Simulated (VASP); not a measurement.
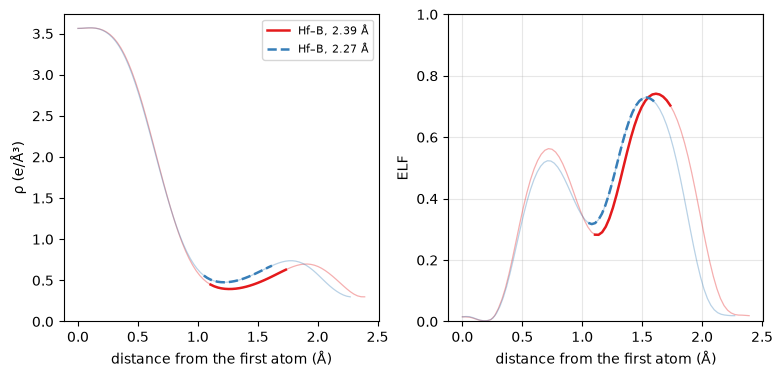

Figure. HfB. Valence electron density and electron localisation function along straight lines between neighbouring atoms. Thin, pale parts lie inside the atomic spheres.

Space group I4mm; changed on purpose from its base cell (mode 4 frozen in at -0.059 Å, normal strain along x -0.0350); not relaxed (largest force 0.7 eV/Å); computed pressure about 7 GPa in this cell.

Theory: VASP 6.6.1, Kohn-Sham DFT of a periodic cell, PBE, VASP PAW PBE potentials, recommended.

In a PAW calculation such maps are meaningful between the atoms, not at the nuclei.

Q: What can be read from the curves?

A: Hf–B (2.39 Å): ρ is about 0.4 e/Å³ halfway; the ELF peaks at about 0.75 in the valence shell of B, 0.8 Å from its nucleus, and is about 0.30 at the midpoint.
Hf–B (2.27 Å): ρ is about 0.49 e/Å³ halfway; the ELF peaks at about 0.75 in the valence shell of B, 0.7 Å from its nucleus, and is about 0.35 at the midpoint.

Run time: the PBE single point behind this (2 atoms in its input) took 1.8 min of wall time on one MPI rank of Intel Xeon Platinum 8488C (Sapphire Rapids). Command: `mpirun -np 1 vasp_std > vasp.out`. The host was shared with other jobs.
